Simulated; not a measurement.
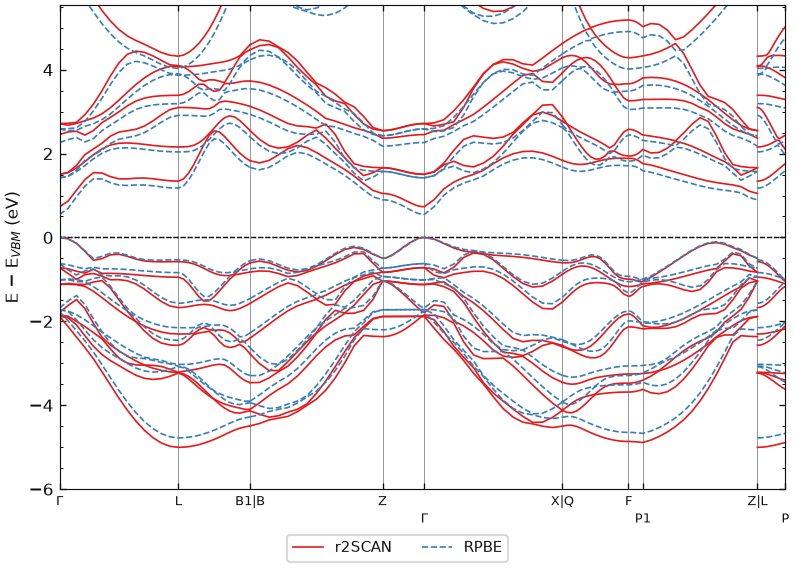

Band structures of Bi₂Te₂Se, space group R-3m, 5 atoms in the primitive cell (a = 4.322 Å, c = 31.757 Å (hexagonal axes)), by two methods on the same cell. Each is counted from its own valence-band top.

> How do the methods compare?

r2SCAN gives a gap of 0.73 eV along the path and RPBE gives a gap of 0.55 eV along the path. Over the top 3 filled bands the two differ by 0.08 eV on average.

Settings. r2SCAN: built-in PAW, no spin polarisation, no spin-orbit coupling, 7×7×7 k mesh, 500 eV cutoff, Fermi-Dirac smearing of 0.05 eV. RPBE: built-in PAW, no spin polarisation, no spin-orbit coupling, 7×7×7 k mesh, 420 eV cutoff, Fermi-Dirac smearing of 0.05 eV.

In reduced coordinates of the cell that was run, L is (0.5, 0, 0), B1 is (0.5, 0.176, −0.176), B is (0.824, 0.5, 0.176), Z is (0.5, 0.5, 0.5), X is (0.338, 0, −0.338), Q is (0.662, 0.338, 0), F is (0.5, 0.5, 0), P1 is (0.662, 0.662, 0.176) and P is (0.824, 0.338, 0.338). The PAW data sets were made with another functional. With spin-orbit coupling the bands at Γ invert, which makes this a topological insulator. The cell is a database's computed one. Spin-orbit coupling is left out, which matters for Bi, Te and Se.

Wall time of the runs with 5 atoms in the input: RPBE band structure, 52 s; r2SCAN band structure, 94 s. They ran on 2 threads of Intel Xeon at 2.5 GHz (Skylake/Cascade Lake). Launch command: `dft run input.yaml --threads 2 --pin off --max-ram 5632MiB --backend cpu --events-out ev --progress --plain --runs-dir out`. Each time covers all that its run computed. The hosts were shared, and the program was a development build.
